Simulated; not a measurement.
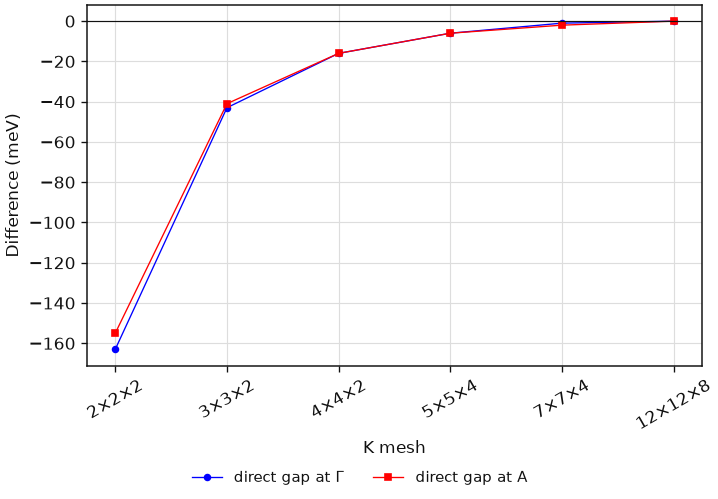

Gaps of CdS, space group P3m1 (No. 156), 2 atoms in the cell (a = 4.261 Å, c = 5.804 Å (hexagonal axes)) as the k mesh is raised, all else fixed. The plot shows differences from the last run. Method: PBE, NC with PseudoDojo standard (PBE files), no spin polarisation, no spin-orbit coupling, 1071 eV cutoff, cold smearing of 0.1 eV.

Question: Which k mesh is enough for 10 meV?

Answer: The direct gap at Γ starts −163 meV from the last run and stays within 10 meV of it from 5×5×4 on. The direct gap at A starts −155 meV from the last run and stays within 10 meV of it from 5×5×4 on.

| k mesh | direct gap at Γ (eV) | direct gap at A (eV) |
| --- | --- | --- |
| 2×2×2 | 1.315 | 1.607 |
| 3×3×2 | 1.435 | 1.721 |
| 4×4×2 | 1.462 | 1.746 |
| 5×5×4 | 1.472 | 1.756 |
| 7×7×4 | 1.477 | 1.760 |
| 12×12×8 | 1.478 | 1.762 |

LDA, GGA and most meta-GGA functionals understate gaps. The usual form of CdS is wurtzite or zincblende.

Time and hardware: 6 timed runs behind this took 0.59 to 15 s of wall time each (median 1.7 s), on 2 threads of Intel Xeon 6975P-C (Granite Rapids). The hosts were shared, and the program was a development build.
